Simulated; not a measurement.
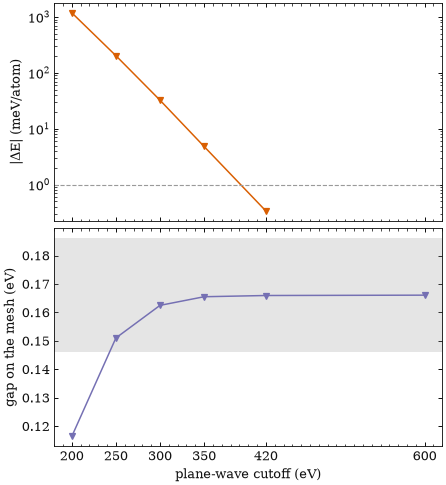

Scan of the plane-wave cutoff (density cutoff scaled with it).
System: Si7Ge (P1, 8 atoms in the cell).
Method: DFT PBE, scalar-relativistic, plane waves, PAW; 4×4×4 k-mesh, Gaussian smearing of 0.02 eV.
ΔE is the free energy less its value at the largest setting, 600 eV.
Dashed lines or grey bands mark the tolerance: 1 meV/atom and 0.02 eV.
The atoms sit off their equilibrium sites.

From which setting is the free energy converged to 1 meV/atom?

Answer. The free energy is within 1 meV/atom of the largest setting's value from 420 eV on. It is off by 1200 meV/atom at 200 eV, 32 meV/atom at 300 eV and 4.8 meV/atom at 350 eV (always above it). The smaller bases give higher energies, which fall towards the limit as the basis grows.

How does the gap on the mesh behave (tolerance 0.02 eV)?

Answer. The gap on the mesh is within 0.02 eV of the largest setting's value from 250 eV on. It is 0.12 eV at 200 eV and 0.17 eV at 600 eV.

Timing: 6 timed runs behind this (PBE single point; inputs of 8 atoms) needed 6.7 to 24 s of wall time each (median 12 s), on 2 threads of Intel Xeon at 2.5 GHz (Skylake/Cascade Lake). The hosts were shared, and the program was a development build.
